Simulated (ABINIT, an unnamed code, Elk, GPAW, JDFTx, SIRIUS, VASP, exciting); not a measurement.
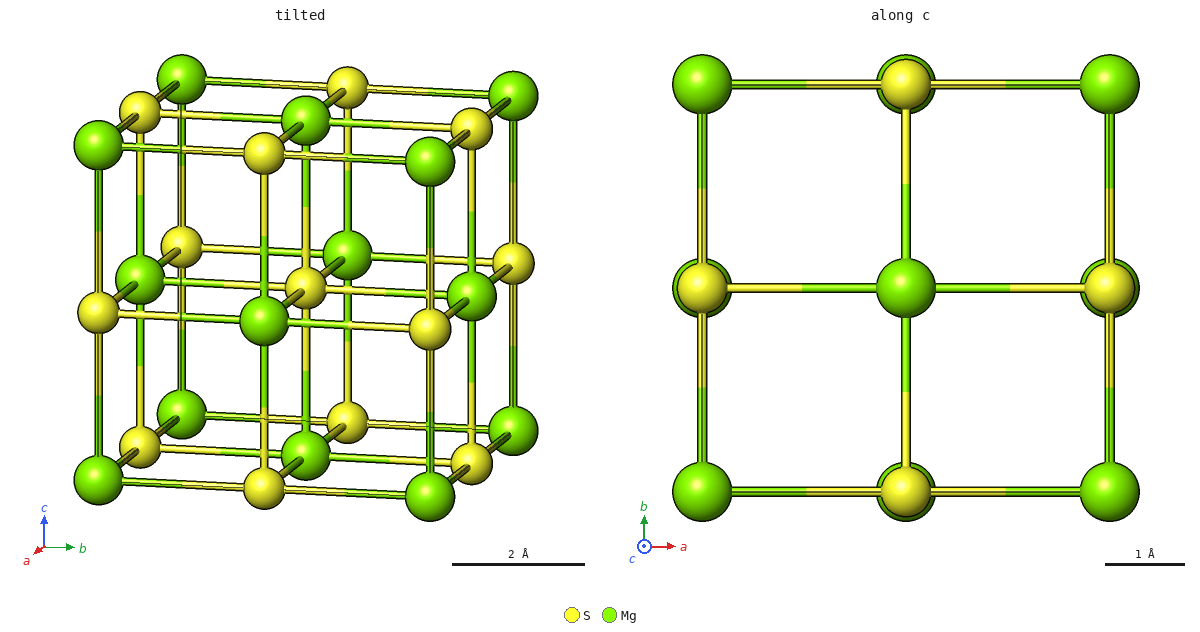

MgS, rock salt (NaCl type), space group Fm-3m (No. 225), a = 5.203 Å, b = 5.203 Å, c = 5.203 Å, α = 90.00°, β = 90.00°, γ = 90.00° (17.61 Å³/atom). Drawn in the ball-and-stick manner and seen slightly off an axis and along the c axis. The frame is the conventional unit cell; atoms at its boundary are shown with their periodic copies. The cell is a structure as deposited in the Crystallography Open Database.

The cell was scaled uniformly, at fixed shape and fractional positions, in eight programs or potential sets. Alike in all runs: functional PBE; k mesh 9 × 9 × 9 on the run's cell of 2 atoms; occupations fermi-dirac, width 0.05 eV; no spin polarisation; no spin-orbit coupling.

Energies from exciting (all-electron):

| volume (Å³/atom) | E − E(lowest point) (meV/atom) |
| --- | --- |
| 16.553 | 25.44 |
| 16.905 | 13.14 |
| 17.257 | 5.11 |
| 17.609 | 0.90 |
| 17.962 | 0.00 |
| 18.314 | 2.53 |
| 18.666 | 7.58 |

Question: Fit a third-order Birch-Murnaghan equation of state to these points.

Answer: V0 = 17.87 Å³/atom (a0 = 5.229 Å), B0 = 73.9 GPa and B0′ = 4.2. V0 lies 1.5 % above the volume of the cell as given.

The same fit in all programs:

| program | V0 (Å³/atom) | a0 (Å) | B0 (GPa) | B0′ |
| --- | --- | --- | --- | --- |
| exciting (all-electron) | 17.87 | 5.229 | 73.9 | 4.2 |
| unnamed-code LAPW (all-electron) | 17.88 | 5.230 | 73.9 | 4.1 |
| SIRIUS (PseudoDojo 0.4.1 standard) | 17.90 | 5.231 | 73.8 | 4.1 |
| VASP (PBE potentials, release 64 S, Mg) | 17.82 | 5.224 | 74.6 | 4.1 |
| GPAW (PAW data 1.2.1) | 17.86 | 5.228 | 74.2 | 4.1 |
| ABINIT (JTH PAW PBE v2.0) | 17.90 | 5.232 | 74.0 | 3.8 |
| Elk (all-electron) | 17.88 | 5.230 | 73.9 | 4.1 |
| JDFTx (PseudoDojo 0.5 standard) | ? | ? | ? | ? |

Question: What does JDFTx (PseudoDojo 0.5 standard) give?

Answer: V0 = 17.90 Å³/atom, a0 = 5.232 Å, B0 = 73.9 GPa and B0′ = 3.9. The other rows span 17.82 to 17.90 Å³/atom and 73.8 to 74.6 GPa.

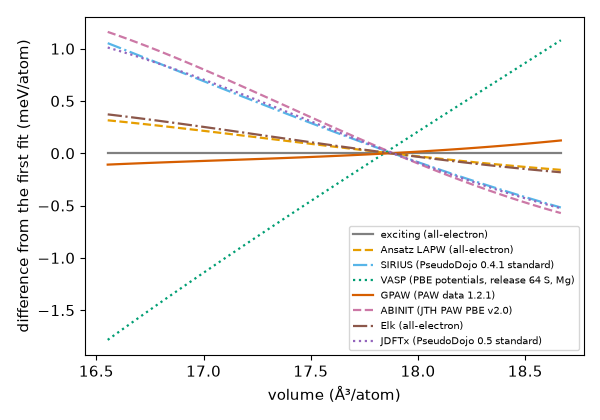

Each fitted curve, counted from its own minimum, less that of exciting (all-electron). With one functional throughout, the spread comes from potentials, basis sets and numerical settings; B0′ is uncertain by a few tenths over so narrow a range.

Wall times with 2 atoms in the input: PBE equation of state in the unnamed code, 56 s on one thread. Each time covers all that its run computed. The hosts were shared, and the unnamed code was a development build.
